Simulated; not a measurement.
# A series of single points on HfO2

System: HfO2 (R-3m, 6 atoms in the cell).
Method: DFT PBE, scalar-relativistic, plane waves, PAW, no spin polarisation.

The 6 runs differ only in the geometry, by a shift of atoms along one path in a fixed cell. The shift s is measured from run 4: O6 moves along the Cartesian direction (−0.58, −0.58, 0.58), and Hf1, Hf2, O3, O4 and O5 with it in fixed proportion. The structure derives from an entry of the Crystallography Open Database.

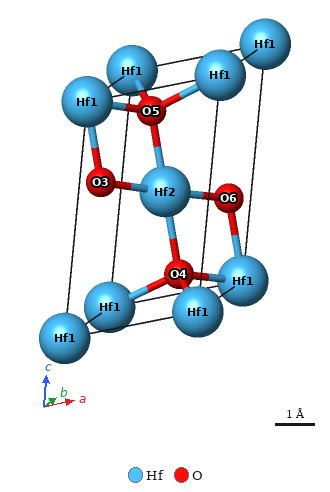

Figure 1. The structure of run 4 (ball-and-stick view of the cell of the calculation, seen slightly off an axis; atoms are numbered from 1 in the order of the input). An atom can appear more than once, as a periodic image.

## Input of run 4
```yaml
crystal:
  lattice:
    - [0.0, -2.5488057612, -2.5488057612]
    - [-2.5488057612, 0.0, -2.5488057612]
    - [2.5488057612, 2.5488057612, -5.0976115224]
  atoms:
    - { symbol: Hf, position: [-0.0001864473, -0.0001864473, 0.0005593484] }
    - { symbol: Hf, position: [0.5001864473, 0.5001864473, 0.4994406516] }
    - { symbol: O, position: [0.1233012127, 0.1233012127, 0.630096654] }
    - { symbol: O, position: [0.6266987873, 0.6266987873, 0.119903346] }
    - { symbol: O, position: [0.3766987873, 0.3766987873, 0.869903346] }
    - { symbol: O, position: [0.8733012127, 0.8733012127, 0.380096654] }
basis:
  ecutwfc: 420
kpoints:
  mp_grid: { grid: [6, 6, 8] }
hamiltonian:
  xc: pbe
scf:
  occupations: { method: gaussian, width: 0.05 }
output:
  forces: true
  stress: true
  eigenvalues: true
```

Command:
```bash
dft run input.yaml --threads 2 --pin off --max-ram 5120MiB --backend cpu --events-out ev --progress --plain --runs-dir out
```

Lattice vectors (Å) and fractional positions of run 4:
```
   0.000000   -2.548806   -2.548806
  -2.548806    0.000000   -2.548806
   2.548806    2.548806   -5.097612
Hf -0.000186 -0.000186  0.000559
Hf  0.500186  0.500186  0.499441
O   0.123301  0.123301  0.630097
O   0.626699  0.626699  0.119903
O   0.376699  0.376699  0.869903
O   0.873301  0.873301  0.380097
```

Run 3 differs from it as follows:
```diff
-    - { symbol: Hf, position: [-0.0001864473, -0.0001864473, 0.0005593484] }
-    - { symbol: Hf, position: [0.5001864473, 0.5001864473, 0.4994406516] }
-    - { symbol: O, position: [0.1233012127, 0.1233012127, 0.630096654] }
-    - { symbol: O, position: [0.6266987873, 0.6266987873, 0.119903346] }
-    - { symbol: O, position: [0.3766987873, 0.3766987873, 0.869903346] }
-    - { symbol: O, position: [0.8733012127, 0.8733012127, 0.380096654] }
+    - { symbol: Hf, position: [-0.0002796709, -0.0002796709, 0.0008390225] }
+    - { symbol: Hf, position: [0.5002796709, 0.5002796709, 0.4991609775] }
+    - { symbol: O, position: [0.122451819, 0.122451819, 0.632644981] }
+    - { symbol: O, position: [0.627548181, 0.627548181, 0.117355019] }
+    - { symbol: O, position: [0.377548181, 0.377548181, 0.867355019] }
+    - { symbol: O, position: [0.872451819, 0.872451819, 0.382644981] }
```

## Results, with one run withheld

| run | shift s of O6 (Å) | free energy per atom, from the lowest run given (meV) | pressure (GPa) | gap on the mesh (eV) | force along the path (eV/Å) |
| --- | --- | --- | --- | --- | --- |
| 1 | −0.0750 | 53.83 | 1.44 | 3.57 | 6.270 |
| 2 | −0.0600 | 39.27 | 1.06 | 3.62 | 5.379 |
| 3 | −0.0150 | ? | ? | ? | ? |
| 4 | 0.0000 | 3.37 | 0.11 | 3.73 | 1.796 |
| 5 | 0.0150 | 0.00 | 0.03 | 3.74 | 0.898 |
| 6 | 0.0900 | 16.84 | 0.47 | 3.69 | −3.591 |

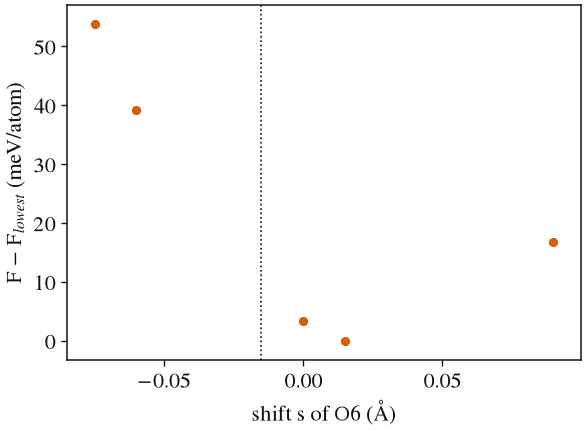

Figure 2. Free energy per atom of the runs given; the dotted line marks run 3.

Fit the runs given and predict run 3.

A cubic polynomial in the coordinate, fitted to the 5 runs given, misses them by under 0.01 meV per atom. With x = s + 0.0060, it reads F = 5.35 − 359.5 x + 4980.6 x² + 113.55 x³ (meV per atom). At run 3 it gives 8.99 meV per atom, and the run itself gives 8.98. The slope of the fit gives a force −dF/ds of 2.695 eV/Å along the path (summed over the atoms that move), and the printed forces give 2.694 eV/Å. The fit has its minimum at s = 0.0300 Å. The gap on the mesh lies between 3.57 eV (run 1) and 3.74 eV (run 5); run 3 has 3.71 eV. These are gaps of this functional on this mesh, which can miss the band edges; they aren't the measured gap.

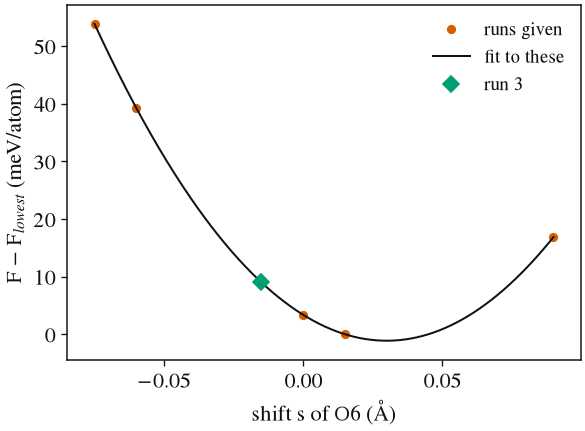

Figure 3. The fit and the withheld run.

## Output, shortened to warnings, some set-up lines, iterations and results (run 3)
```
Warning: the atoms were moved onto the symmetric positions of the space group found under crystal.symmetry.tolerance 1.0e-5 (fractional; no operation is sought that the atoms, as they stand in a round, miss by more than twice it, and no atom is moved by as much as it), and the run uses the moved positions. Before a round's move an operation carried an atom to 1.58e-6 Å from where it should land, …
Warning: crystal.symmetry: narrowed to the stabiliser of the k-point mesh — unitary ops 12 → 4; excluded 8 operations that carry a point of the 6×6×8 mesh (shift [0, 0, 0]) off the mesh (the run samples exactly the mesh kpoints.mp_grid names, as under crystal.symmetry.detect: false, and its converged state has the mesh's symmetry, not the crystal's; ε∞, the Born charges and the force constants of …
Basis set: ecut = 420 eV, 1273 PW (Γ), exchange–correlation on 50×50×90 points (8 copies of the dense FFT grid, shifted against one another)
Symmetry: 4 space group operations
k-points: 89 of 288
Initial density: superposition of atomic densities (neutral atoms: chi_scale 0, normalization atom), corrected by the library's trained network
[...]
SCF iter   1: F=—  HF=-33722.758076 eV  |F-HF|=—  |Δ(HF+E_count)|=         —  Δρ=2.53e-3  dr2=3.10e-3  ethr=1.77e-3  ⟨swp⟩=5.7  Hψ=13112  notcnv=0
SCF iter   2: F=—  HF=-33722.758782 eV  |F-HF|=—  |Δ(HF+E_count)|=   7.06e-4  Δρ=1.08e-3  dr2=3.45e-4  ethr=4.07e-6  ⟨swp⟩=2.0  Hψ=7591  notcnv=0
SCF iter   3: F=—  HF=-33722.759256 eV  |F-HF|=—  |Δ(HF+E_count)|=   4.75e-4  Δρ=6.10e-4  dr2=1.55e-4  ethr=4.53e-7  ⟨swp⟩=2.8  Hψ=7704  notcnv=0
SCF iter   4: F=—  HF=-33722.759558 eV  |F-HF|=—  |Δ(HF+E_count)|=   3.02e-4  Δρ=1.54e-4  dr2=1.95e-5  ethr=2.04e-7  ⟨swp⟩=2.0  Hψ=7132  notcnv=0
SCF iter   5: F=—  HF=-33722.759617 eV  |F-HF|=—  |Δ(HF+E_count)|=   5.88e-5  Δρ=8.62e-5  dr2=4.95e-6  ethr=2.57e-8  ⟨swp⟩=2.0  Hψ=6942  notcnv=0
SCF iter   6: F=—  HF=-33722.759624 eV  |F-HF|=—  |Δ(HF+E_count)|=   7.27e-6  Δρ=3.32e-5  dr2=7.96e-7  ethr=6.52e-9  ⟨swp⟩=2.0  Hψ=6300  notcnv=0
SCF iter   7: F=—  HF=-33722.759625 eV  |F-HF|=—  |Δ(HF+E_count)|=   9.61e-7  Δρ=2.21e-5  dr2=2.76e-7  ethr=1.05e-9  ⟨swp⟩=2.0  Hψ=6421  notcnv=0
SCF iter   8: F=-33722.759625 eV  HF=-33722.759625 eV  |F-HF|=8.13e-9  |Δ(HF+E_count)|=   2.08e-8  Δρ=3.83e-6  dr2=4.59e-9  ethr=1.32e-10  ⟨swp⟩=7.5  Hψ=16093  notcnv=0
SCF 1 converged in 8 iterations: F = -33722.759625 eV  dr2 = 4.59e-9
SCF converged after 8 iterations
Free energy (F): -33722.759625 eV
Harris-Foulkes:  -33722.759625 eV  (|F-HF|=8.13e-9)
Internal energy: -33722.759625 eV  (E = F + TS)
E sigma→0 (E₀):  -33722.759625 eV
Fermi energy:    17.608379 eV
--- Per-component energies (eV) ---
  E_band       = 80.680207
  E_kinetic    = 1541.715285
  E_local      = -11568.083300  (includes V_loc(G=0)·N_el)
  E_nonlocal   = -2294.870752
  E_hartree    = 5299.837182
  E_xc         = -895.199914
  E_vxc        = -909.241983  (∫ρ·V_xc dr)
  E_paw        = -14484.853928  (= ΣΔE_a)
  E_vpaw       = 2711.475327  (= ΣTr[D̂ρ^β])
  E_aug_tail   = 0.009997  (compensation charges beyond the density's cutoff)
  E_ewald      = -11321.314194
  E_smearing   = -0.000000  (= −TS)
  E_closure    = -0.000000  (closes the sum)
  Σ components = -33722.759625   (vs F -33722.759625, Δ=0.00e0)
--- Forces (eV/Å), atoms counted from 1 ---
  atom   1  Hf    -0.44456644    -0.44456644     0.44456584
  atom   2  Hf     0.44456644     0.44456644    -0.44456584
  atom   3  O     -0.37733754    -0.37733754     0.37737650
  atom   4  O      0.35154182     0.35154182    -0.35151846
  atom   5  O      0.37733754     0.37733754    -0.37737650
  atom   6  O     -0.35154182    -0.35154182     0.35151846
  max |Σ_I F_I| component: 5.55e-17 eV/Å
--- Stress (GPa, compression-positive) ---
        0.260838      -0.091567       0.091202
       -0.091567       0.260838       0.091202
        0.091202       0.091202       0.261566
  P = ⅓ Tr σ = 0.2611 GPa (2.611 kbar)
```

Warnings of the run: the structure was made exactly symmetric; the k-point mesh lowers the symmetry that the run can use. Spin–orbit coupling is left out, which matters for Hf.

Time and hardware: 6 timed runs behind this (PBE single point; inputs of 6 atoms) took 13 to 16 s of wall time each (median 14 s), on 2 threads of Intel Xeon at 2.5 GHz (Skylake/Cascade Lake). The hosts were shared with other jobs. The program was a development build.
